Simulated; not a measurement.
ZnSe

```yaml
crystal:
  lattice:
    - [2.86592, -2.86592, 0.00000]
    - [0.00000, 2.86592, -2.86592]
    - [17.19552, 17.19552, 17.19552]
  atoms:
    - { symbol: Zn, position: [0.33333, 0.66667, 0.93057] }
    - { symbol: Zn, position: [0.00000, 0.00000, 0.26390] }
    - { symbol: Zn, position: [0.66667, 0.33333, 0.59723] }
    - { symbol: Zn, position: [0.00000, 0.00000, 0.81946] }
    - { symbol: Zn, position: [0.33333, 0.66667, 0.48612] }
    - { symbol: Zn, position: [0.66667, 0.33333, 0.15279] }
    - { symbol: Zn, position: [0.00000, 0.00000, 0.37501] }
    - { symbol: Zn, position: [0.66667, 0.33333, 0.70834] }
    - { symbol: Zn, position: [0.33333, 0.66667, 0.04168] }
    - { symbol: Se, position: [0.00000, 0.00000, 0.62501] }
    - { symbol: Se, position: [0.66667, 0.33333, 0.95834] }
    - { symbol: Se, position: [0.33333, 0.66667, 0.29168] }
    - { symbol: Se, position: [0.33333, 0.66667, 0.84723] }
    - { symbol: Se, position: [0.00000, 0.00000, 0.18057] }
    - { symbol: Se, position: [0.66667, 0.33333, 0.51390] }
    - { symbol: Se, position: [0.00000, 0.00000, 0.73612] }
    - { symbol: Se, position: [0.33333, 0.66667, 0.40279] }
    - { symbol: Se, position: [0.66667, 0.33333, 0.06946] }
```

Space group R3m.

These are results of DFT PBE, scalar-relativistic, plane waves, PAW, not measurements.

**Predict the valence pseudo-density and electron localisation function between the atoms.**

Zn–Se (2.48 Å): ρ at the midpoint is about 0.44 e/Å³; the ELF is about 0.60 at the midpoint.

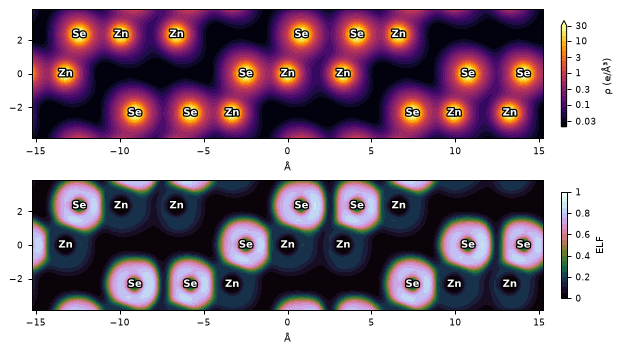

Computed valence pseudo-density and electron localisation function on the (110) plane of the conventional cell, in this order. 

In a PAW calculation such maps are meaningful between the atoms, not at the nuclei.

Timing: the PBE single point behind this (6 atoms in its input) took 15 s of wall time on 2 threads of Intel Xeon 6975P-C (Granite Rapids), with a peak memory of 0.61 GiB. The command was `dft run input.yaml --threads 2 --pin off --max-ram 5120MiB --backend cpu --events-out ev --progress --plain --runs-dir out`. The host was shared with other jobs. The program was a development build.
